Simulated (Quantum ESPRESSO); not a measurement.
# Single-point calculation of TaN (part 2 of 2)

Continued. System: TaN (P6/mmm, 6 atoms in the cell). Method: Kohn-Sham DFT of a periodic cell, PBE, SSSP 1.3 efficiency PBE, no spin polarisation (Quantum ESPRESSO 7.5); cutoff 816.34 eV, 6×6×9 k-mesh, fermi-dirac of 0.05 eV. The structure derives from an entry of the Crystallography Open Database. The volume is scaled by 1.02.

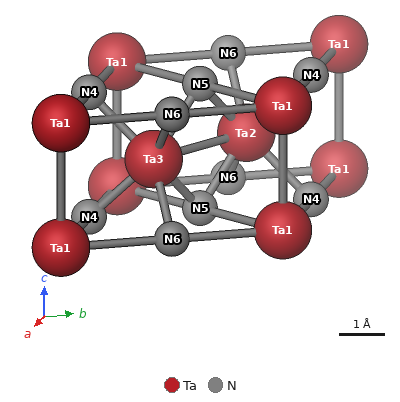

*The input geometry (ball-and-stick view of the cell of the calculation, seen slightly off an axis; atoms are numbered from 1 in the order of the input).*

**The program's output, continued**
```
   -50.1033 -50.0783 -49.7471 -17.0138 -16.9028 -16.6075 -16.5205 -16.3645
   -16.3270 -16.2922 -16.2918 -15.4919   1.4984   3.1316   4.1221  10.3974
    11.0606  12.5674  13.0720  13.5204  13.6077  14.2579  15.0778  15.4548
    16.3045  17.7537  18.7773  19.7343  20.6493  20.7888  21.3296  21.9494
    21.9568  22.1152  22.6415  22.7361  22.8461

          k = 0.0000 0.3849 0.1981 (  3658 PWs)   bands (ev):

   -50.0983 -50.0734 -49.7431 -16.9938 -16.8858 -16.5961 -16.5074 -16.4793
   -16.3919 -16.3097 -16.2890 -15.5645   1.7257   3.1774   3.9979  10.5335
    11.2028  12.3706  13.1773  13.3983  13.6857  13.9841  14.4403  15.7872
    16.3003  18.2858  18.8766  20.0078  20.0859  20.8879  21.2028  21.8099
    22.0113  22.0918  22.7798  22.8927  23.0927

          k = 0.0000 0.3849 0.3962 (  3660 PWs)   bands (ev):

   -50.0857 -50.0609 -49.7329 -16.9422 -16.8438 -16.7442 -16.6352 -16.5605
   -16.4735 -16.2918 -16.2820 -15.7442   2.3101   3.2404   3.6847  10.7699
    11.6592  12.1934  12.7101  13.0460  13.2985  13.7992  14.6287  15.4036
    17.3004  18.6798  18.6883  19.2539  20.1522  21.3049  21.4077  21.5433
    22.0779  22.3081  22.8411  23.1881  23.6362

          k = 0.0000 0.3849 0.5943 (  3663 PWs)   bands (ev):

   -50.0713 -50.0467 -49.7213 -17.0266 -16.9063 -16.8815 -16.7880 -16.5260
   -16.4330 -16.2768 -16.2742 -15.9409   2.9894   3.2428   3.3328  10.9150
    11.5560  12.0718  12.5497  12.6923  13.1210  14.0107  14.8056  15.6702
    17.3011  17.4731  18.6587  19.8763  21.0157  21.1508  21.7812  21.9298
    22.3903  22.5272  22.8760  23.4785  24.2472

          k = 0.0000 0.3849 0.7924 (  3662 PWs)   bands (ev):

   -50.0619 -50.0374 -49.7137 -17.2031 -17.0725 -16.8407 -16.7575 -16.5042
   -16.4047 -16.2760 -16.2632 -16.0639   3.1065   3.1565   3.5088  10.7141
    11.5672  11.8054  12.2732  12.7094  13.2453  14.6446  15.1475  15.9444
    16.2752  16.7218  18.7563  20.3890  20.7199  21.8402  22.0214  22.5542
    22.9146  22.9420  22.9613  24.4109  24.4804

          k = 0.0000-0.5774 0.0000 (  3674 PWs)   bands (ev):

   -50.0979 -50.0836 -49.7472 -17.0280 -16.8506 -16.6661 -16.4963 -16.3487
   -16.3232 -16.3073 -16.3014 -15.4924   1.8754   2.6664   4.1409  10.6177
    11.2563  12.9274  13.0069  13.0530  13.4588  13.7889  14.6480  15.8757
    16.3265  17.5389  18.5591  20.5604  21.0338  21.0417  21.4352  21.6049
    21.8013  22.1735  22.8590  22.9865  23.3908

          k = 0.0000-0.5774 0.1981 (  3664 PWs)   bands (ev):

   -50.0929 -50.0787 -49.7432 -17.0073 -16.8359 -16.6537 -16.4845 -16.4637
   -16.4079 -16.3039 -16.2977 -15.5647   2.0779   2.7665   4.0158  10.5940
    11.5146  12.4884  12.9047  13.4306  13.6339  13.7191  13.9462  15.8185
    16.3977  18.2659  18.8355  20.2184  20.3759  21.0353  21.7110  21.7388
    21.9760  22.1689  22.4943  22.9012  23.1842

          k = 0.0000-0.5774 0.3962 (  3664 PWs)   bands (ev):

   -50.0804 -50.0662 -49.7329 -16.9536 -16.8003 -16.7376 -16.6539 -16.6004
   -16.4545 -16.2891 -16.2859 -15.7437   2.5863   2.9711   3.6995  10.5877
    12.2605  12.2608  12.2807  13.1149  13.4411  13.4537  14.3001  15.3154
    17.3219  18.6417  18.8241  19.4581  20.2337  21.0277  21.7180  21.9283
    22.1281  22.3556  22.3694  23.4670  24.0844

          k = 0.0000-0.5774 0.5943 (  3662 PWs)   bands (ev):

   -50.0661 -50.0519 -49.7213 -17.0097 -16.9282 -16.8900 -16.7548 -16.5623
   -16.4201 -16.2810 -16.2687 -15.9396   3.1172   3.1593   3.3437  10.8342
    11.4059  12.4089  12.4821  13.0428  13.2580  13.3346  14.6325  15.4863
    17.2443  17.6277  18.4380  20.0649  20.9929  21.0685  21.9402  22.2604
    22.4792  22.4964  22.6563  24.2785  24.4484

          k = 0.0000-0.5774 0.7924 (  3654 PWs)   bands (ev):

   -50.0567 -50.0426 -49.7137 -17.1837 -17.0971 -16.8469 -16.7308 -16.5333
   -16.3975 -16.2769 -16.2582 -16.0623   3.1148   3.1638   3.5321  10.9565
    11.4465  12.0457  12.2932  12.6559  13.0201  14.3235  14.7761  15.8280
    16.3258  17.2260  18.0935  20.3732  20.4952  22.0741  22.5728  22.6167
    22.6981  23.0195  23.4823  24.8738  24.9650

          k = 0.1667 0.2887 0.0000 (  3648 PWs)   bands (ev):

   -50.1052 -50.0764 -49.7470 -16.9996 -16.9259 -16.5963 -16.5301 -16.3703
   -16.3246 -16.2863 -16.2862 -15.4916   1.3685   3.3223   4.0989  10.1724
    11.1876  12.4331  13.0877  13.4244  13.8223  14.5525  15.2517  15.4249
    16.2390  17.8262  18.7342  19.8480  20.4582  20.5214  21.0891  21.3060
    22.1095  22.5202  22.6465  22.6797  22.6855

          k = 0.1667 0.2887 0.1981 (  3655 PWs)   bands (ev):

   -50.1003 -50.0715 -49.7430 -16.9811 -16.9073 -16.5842 -16.5165 -16.4845
   -16.3857 -16.3104 -16.2825 -15.5644   1.6048   3.3436   3.9743  10.4049
    11.2362  12.3668  13.0151  13.4220  13.8818  13.9730  14.9147  15.6292
    16.3071  18.2797  18.7925  20.0786  20.2328  20.5152  20.8519  21.5856
    21.8962  22.4121  22.7370  22.8071  22.9908

          k = 0.1667 0.2887 0.3962 (  3650 PWs)   bands (ev):

   -50.0876 -50.0590 -49.7328 -16.9339 -16.8598 -16.7486 -16.6282 -16.5510
   -16.4806 -16.2935 -16.2764 -15.7446   2.2175   3.3453   3.6607  10.9987
    11.2808  12.3626  12.5988  13.0935  13.2546  13.9693  14.8536  15.3314
    17.3379  18.4830  18.6510  19.6622  19.8051  20.9943  21.3215  21.8817
    22.0094  22.1555  22.8276  23.0254  23.6919

          k = 0.1667 0.2887 0.5943 (  3661 PWs)   bands (ev):

   -50.0732 -50.0448 -49.7213 -17.0323 -16.8986 -16.8783 -16.7982 -16.5161
   -16.4373 -16.2770 -16.2730 -15.9419   2.9502   3.2714   3.3153  11.0138
    11.5622  11.9815  12.3917  12.7596  13.0933  14.2416  14.8237  15.7605
    17.3590  17.4040  18.6818  20.1086  20.5914  21.4155  21.6675  21.7811
    22.3577  22.5555  22.9818  23.1383  24.2060

          k = 0.1667 0.2887 0.7924 (  3671 PWs)   bands (ev):

   -50.0638 -50.0355 -49.7137 -17.2097 -17.0636 -16.8424 -16.7625 -16.4947
   -16.4062 -16.2741 -16.2668 -16.0655   3.0700   3.1893   3.4931  10.6453
    11.5862  11.6921  12.3324  12.7188  13.3073  14.6751  15.3884  16.0438
    16.2911  16.5532  18.9374  20.5710  21.1966  21.3620  21.6848  22.4251
    22.6884  22.9603  23.0907  24.1052  24.2910

          k = 0.1667 0.4811 0.0000 (  3661 PWs)   bands (ev):

   -50.0979 -50.0836 -49.7472 -17.0138 -16.8627 -16.6787 -16.4937 -16.3489
   -16.3192 -16.3071 -16.2973 -15.4924   1.8404   2.7324   4.1039  10.7487
    11.1538  12.8080  12.8936  13.0677  13.6512  13.7689  14.6484  15.9076
    16.2798  17.7512  18.5925  20.2100  20.9781  21.2963  21.5818  21.7277
    21.8206  22.1308  22.4173  22.6972  23.1969

          k = 0.1667 0.4811 0.1981 (  3656 PWs)   bands (ev):

   -50.0930 -50.0786 -49.7432 -16.9952 -16.8454 -16.6659 -16.4819 -16.4621
   -16.4099 -16.3028 -16.2911 -15.5648   2.0423   2.8353   3.9764  10.7711
    11.2854  12.6256  12.7538  13.2402  13.6624  13.8037  14.1775  15.6795
    16.4772  18.3218  18.7934  20.2479  20.5181  21.1756  21.4131  21.7042
    21.8581  22.0594  22.6704  22.7999  23.2391

          k = 0.1667 0.4811 0.3962 (  3654 PWs)   bands (ev):

   -50.0804 -50.0661 -49.7329 -16.9479 -16.8032 -16.7338 -16.6546 -16.6148
   -16.4513 -16.2869 -16.2824 -15.7439   2.5477   3.0488   3.6554  10.8308
    11.4985  12.1456  12.8139  13.3134  13.4600  13.5531  14.3450  14.9630
    17.4027  18.4874  18.7261  19.9403  20.4171  21.0972  21.2515  21.9066
    22.0103  22.1439  22.7274  23.4605  23.7660

          k = 0.1667 0.4811 0.5943 (  3659 PWs)   bands (ev):

   -50.0661 -50.0519 -49.7213 -17.0065 -16.9330 -16.8931 -16.7409 -16.5780
   -16.4160 -16.2763 -16.2703 -15.9401   3.0916   3.2150   3.3113  10.9807
    11.3564  12.0259  12.6995  12.9461  13.2155  13.7025  14.6075  15.2432
    17.3510  17.5663  18.3064  20.4449  21.0906  21.3181  21.8420  22.1814
    22.2215  22.3825  22.8279  24.0799  24.3732

          k = 0.1667 0.4811 0.7924 (  3658 PWs)   bands (ev):

   -50.0567 -50.0426 -49.7137 -17.1805 -17.1008 -16.8585 -16.7069 -16.5502
   -16.3925 -16.2730 -16.2612 -16.0631   3.0399   3.2711   3.4984  10.9503
    11.6170  12.0241  12.2398  12.6277  13.0421  13.8540  15.1996  15.7159
    16.4506  17.1313  17.9344  20.9050  20.9713  21.8677  22.1565  22.5187
    22.6619  23.0094  23.2783  24.8111  25.0015

          k = 0.3333 0.5774 0.0000 (  3684 PWs)   bands (ev):

   -50.0907 -50.0907 -49.7473 -17.0061 -16.7862 -16.7862 -16.4810 -16.3279
   -16.3279 -16.3033 -16.3033 -15.4927   2.2828   2.2828   4.0729  10.7333
    11.9617  11.9617  13.0733  13.1487  13.1487  14.1601  14.1601  16.2040
    16.2667  18.1012  18.1012  21.1806  21.2184  21.2184  21.2353  21.6092
    21.8230  21.8230  22.4335  22.4335  23.2210

          k = 0.3333 0.5774 0.1981 (  3654 PWs)   bands (ev):

   -50.0858 -50.0858 -49.7432 -16.9895 -16.7696 -16.7696 -16.4695 -16.4364
   -16.4364 -16.2920 -16.2920 -15.5650   2.4432   2.4432   3.9420  10.8126
    11.8778  11.8778  13.1407  13.1407  13.1888  14.0479  14.0479  15.5909
    16.6360  18.5015  18.5015  20.8209  20.8209  20.8780  21.2666  21.6919
    21.6919  22.5215  22.5215  22.5732  23.2812

          k = 0.3333 0.5774 0.3962 (  3660 PWs)   bands (ev):

   -50.0733 -50.0733 -49.7330 -16.9475 -16.7450 -16.7450 -16.6681 -16.6681
   -16.4402 -16.2807 -16.2807 -15.7440   2.8228   2.8228   3.6111  11.0925
    11.5085  11.5085  13.3097  13.3097  13.4796  14.0256  14.0256  14.3661
    17.4579  18.5703  18.5703  20.5715  20.5715  20.8631  21.0989  21.9852
    21.9852  22.3613  22.3613  23.6707  23.8494

          k = 0.3333 0.5774 0.5943 (  3657 PWs)   bands (ev):

   -50.0590 -50.0590 -49.7213 -16.9716 -16.9716 -16.9006 -16.6613 -16.6613
   -16.4066 -16.2707 -16.2707 -15.9403   3.2015   3.2015   3.2396  11.2521
    11.2521  11.6323  12.9850  12.9850  13.3496  13.6144  14.6766  14.6766
    17.5847  17.7403  17.7403  21.1808  21.1808  21.4970  21.8649  22.1041
    22.1041  22.4896  22.4896  24.2009  24.3807

          k = 0.3333 0.5774 0.7924 (  3657 PWs)   bands (ev):

   -50.0497 -50.0497 -49.7137 -17.1423 -17.1423 -16.8712 -16.6260 -16.6260
   -16.3845 -16.2655 -16.2655 -16.0637   3.0014   3.4131   3.4131  11.3433
    11.3433  12.3719  12.4459  12.4459  12.7991  13.2361  15.4342  15.4342
    16.9922  16.9922  17.4323  21.6782  21.6782  21.8160  21.8918  21.8918
    22.8533  22.8533  23.1375  25.1707  25.3691

     the Fermi energy is    19.0858 ev

!    total energy              =    -486.54349181 Ry
     estimated scf accuracy    <          9.2E-10 Ry
     smearing contrib. (-TS)   =      -0.00040352 Ry
     internal energy E=F+TS    =    -486.54308829 Ry

     The total energy is F=E-TS. E is the sum of the following terms:
     one-electron contribution =     -40.93182089 Ry
     hartree contribution      =      53.06535022 Ry
     xc contribution           =    -143.37059759 Ry
     ewald contribution        =    -355.30602004 Ry

     convergence has been achieved in  11 iterations

     negative rho (up, down):  3.013E-01 0.000E+00

     Forces acting on atoms (cartesian axes, Ry/au):

     atom    1 type  1   force =     0.00000000    0.00000000   -0.00000000
     atom    2 type  1   force =     0.00000000   -0.00000000    0.00000000
     atom    3 type  1   force =    -0.00000000    0.00000000    0.00000000
     atom    4 type  2   force =     0.00000000    0.00000000    0.00000000
     atom    5 type  2   force =     0.00000000    0.00000000   -0.00000000
     atom    6 type  2   force =     0.00000000    0.00000000    0.00000000

     Total force =     0.000000     Total SCF correction =     0.000000

     Computing stress (Cartesian axis) and pressure

     negative rho (up, down):  3.013E-01 0.000E+00
          total   stress  (Ry/bohr**3)                   (kbar)     P=       35.16
   0.00024453   0.00000000  -0.00000000           35.97        0.00       -0.00
   0.00000000   0.00024453  -0.00000000            0.00       35.97       -0.00
  -0.00000000  -0.00000000   0.00022796           -0.00       -0.00       33.53

=------------------------------------------------------------------------------=
   JOB DONE.
=------------------------------------------------------------------------------=
```

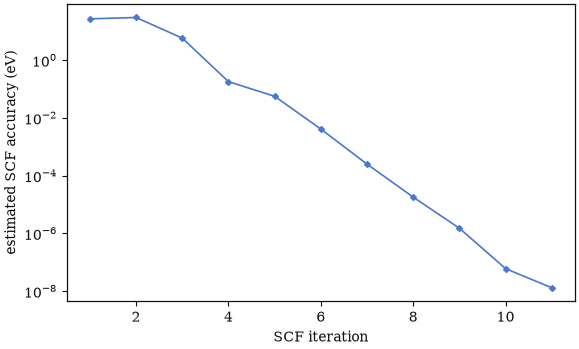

*Convergence of the self-consistent field: estimated SCF accuracy against the iteration.*

The field takes 11 iterations in all.

This output came from the following input.

**Input**
```
&CONTROL
  calculation = 'scf'
  prefix = 'pwscf'
  outdir = './tmp'
  pseudo_dir = './pseudo'
  tprnfor = .true.
  tstress = .true.
  disk_io = 'nowf'
/
&SYSTEM
  ibrav = 0
  nat = 6
  ntyp = 2
  ecutwfc = 60
  ecutrho = 480
  nbnd = 37
  occupations = 'smearing'
  smearing = 'fd'
  degauss = 0.00367493
/
&ELECTRONS
  conv_thr = 1.2d-09
  electron_maxstep = 120
  mixing_beta = 0.5
/
ATOMIC_SPECIES
Ta   180.9479 Ta_pbe_v1.uspp.F.UPF
N     14.0070 N.pbe-n-radius_5.UPF
CELL_PARAMETERS angstrom
   5.2193389504    0.0000000000    0.0000000000
  -2.6096694752    4.5200801202    0.0000000000
   0.0000000000    0.0000000000    2.9272593729
ATOMIC_POSITIONS crystal
Ta     0.0000000000    0.0000000000    0.0000000000
Ta     0.3333333333    0.6666666667    0.5000000000
Ta     0.6666666667    0.3333333333    0.5000000000
N      0.5000000000    0.0000000000    0.0000000000
N      0.5000000000    0.5000000000    0.0000000000
N      0.0000000000    0.5000000000    0.0000000000
K_POINTS automatic
6 6 9 0 0 0
```

Launched with:
```bash
OMP_NUM_THREADS=1 mpirun -n 2 pw.x -nk 2 -in pw.in > pw.out
```

**Results in brief**

```csv
quantity,value
outcome,converged
space group (tolerance 0.01 Å),P6/mmm (191)
electrons treated,54
free energy,−6619.7614 eV
Fermi energy,19.086 eV
gap on the k-point mesh,none (metallic)
pressure,3.52 GPa
largest force (length of the vector),under 0.001 eV/Å
hardware,"2 threads of Arm Neoverse V2, 24 GiB of memory available, shared host"
wall time,54 s (CPU time 1.8 min)
peak memory,0.74 GiB
```

**Remarks**

Notes on the run: negative rho. Spin–orbit coupling is left out, which matters for Ta.
